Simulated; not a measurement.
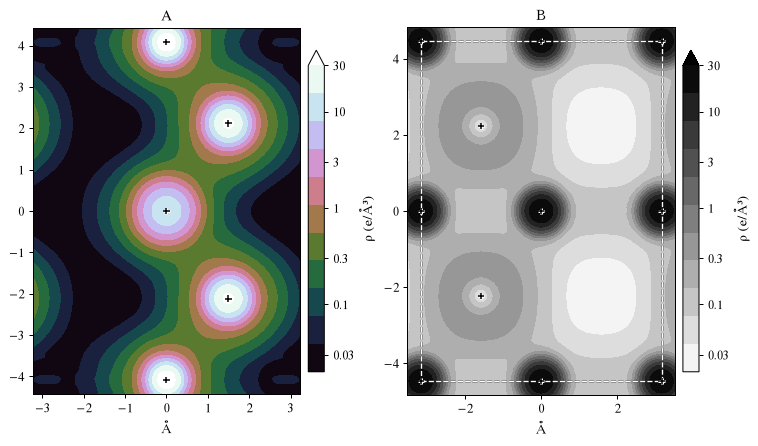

The valence pseudo-density of 2 systems, each on a plane through atoms (crosses mark nuclei in the plane).

Method: DFT PBEsol, scalar-relativistic, plane waves, PAW.

System 1: Mg2Si, the (011) plane of the conventional cell. Space group Fm-3m.

```yaml
crystal:
  lattice:
    - [6.32678, 0.00000, 0.00000]
    - [0.00000, 6.32678, 0.00000]
    - [0.00000, 0.00000, 6.32678]
  atoms:
    - { symbol: Mg, position: [0.25000, 0.25000, 0.25000] }
    - { symbol: Mg, position: [0.75000, 0.75000, 0.25000] }
    - { symbol: Mg, position: [0.75000, 0.25000, 0.75000] }
    - { symbol: Mg, position: [0.25000, 0.75000, 0.75000] }
    - { symbol: Mg, position: [0.75000, 0.25000, 0.25000] }
    - { symbol: Mg, position: [0.25000, 0.75000, 0.25000] }
    - { symbol: Mg, position: [0.25000, 0.25000, 0.75000] }
    - { symbol: Mg, position: [0.75000, 0.75000, 0.75000] }
    - { symbol: Si, position: [0.00000, 0.00000, 0.00000] }
    - { symbol: Si, position: [0.50000, 0.50000, 0.00000] }
    - { symbol: Si, position: [0.50000, 0.00000, 0.50000] }
    - { symbol: Si, position: [0.00000, 0.50000, 0.50000] }
```

System 2: InGa3As4, the (011̄) plane of the conventional cell. Space group P-43m; a generated structure, not necessarily the stable one.

```yaml
crystal:
  lattice:
    - [5.76821, 0.00000, 0.00000]
    - [0.00000, 5.76821, 0.00000]
    - [0.00000, 0.00000, 5.76821]
  atoms:
    - { symbol: In, position: [0.50000, 0.50000, 0.50000] }
    - { symbol: Ga, position: [0.00000, 0.00000, 0.50000] }
    - { symbol: Ga, position: [0.00000, 0.50000, 0.00000] }
    - { symbol: Ga, position: [0.50000, 0.00000, 0.00000] }
    - { symbol: As, position: [0.75949, 0.75949, 0.75949] }
    - { symbol: As, position: [0.24051, 0.24051, 0.75949] }
    - { symbol: As, position: [0.24051, 0.75949, 0.24051] }
    - { symbol: As, position: [0.75949, 0.24051, 0.24051] }
```

### Which map belongs to which system?

Panel A is system 2, InGa3As4: the plane holds In, Ga and As. Ga–As (2.47 Å): the density is about 0.48 e/Å³ at the midpoint. Panel B is system 1, Mg2Si: the plane holds Mg and Si. Mg–Si (2.74 Å): the density is about 0.23 e/Å³ at the midpoint.

Time and hardware: of two timed runs behind this (PBEsol cell relaxation; inputs of 3 to 8 atoms), the shorter took 5.1 s of wall time and the longer 39 s, on 2 threads of Arm Neoverse V1 or Arm Neoverse V2. Launch command: `dft run input.yaml --threads 2 --pin off --max-ram 5120MiB --backend cpu --events-out ev --progress --plain --runs-dir out`. The hosts were shared with other jobs. The program was a development build.
